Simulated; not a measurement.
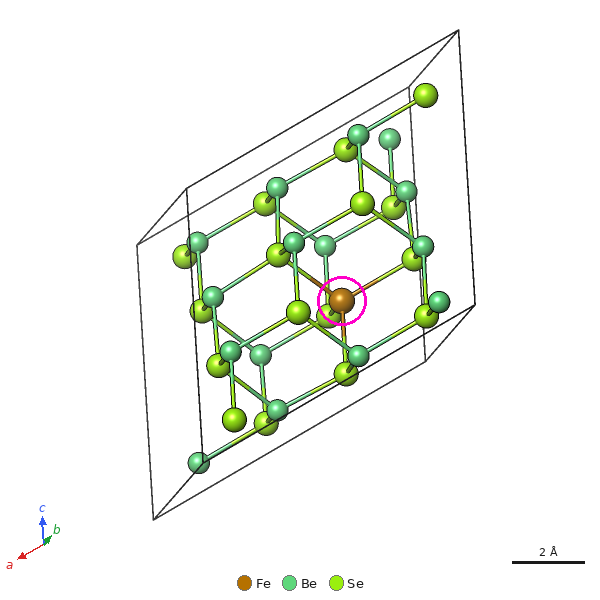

Shown here is a ball-and-stick view of the crystal, taken from a general direction. Lines trace the edges of the supercell. The host is BeSe, in a cell of 32 sites, and the cell is neutral. A ring marks the defect's site.

> Identify the point defect.

Iron on a beryllium site (a substitutional impurity). It is bonded to four Se in a tetrahedral arrangement at about 2.4 Å.

Method used: DFT PBEsol, scalar-relativistic, plane waves, PAW. It ran with wavefunction cutoff 420 eV, k-grid 2×2×2, Gaussian smearing of 0.01 eV, collinear spins.

> Is a magnetic moment found?

Yes, a net moment of 4.0 μB per cell in this solution.

The atoms were relaxed in the host's cell with DFT PBEsol, scalar-relativistic, plane waves, PAW.

Run time: the PBEsol relaxation behind this (32 atoms in its input) needed 58 s of wall time on 4 threads of Arm Neoverse V2, with a peak memory of 2.1 GiB. The machine was shared, and the program was a development build.
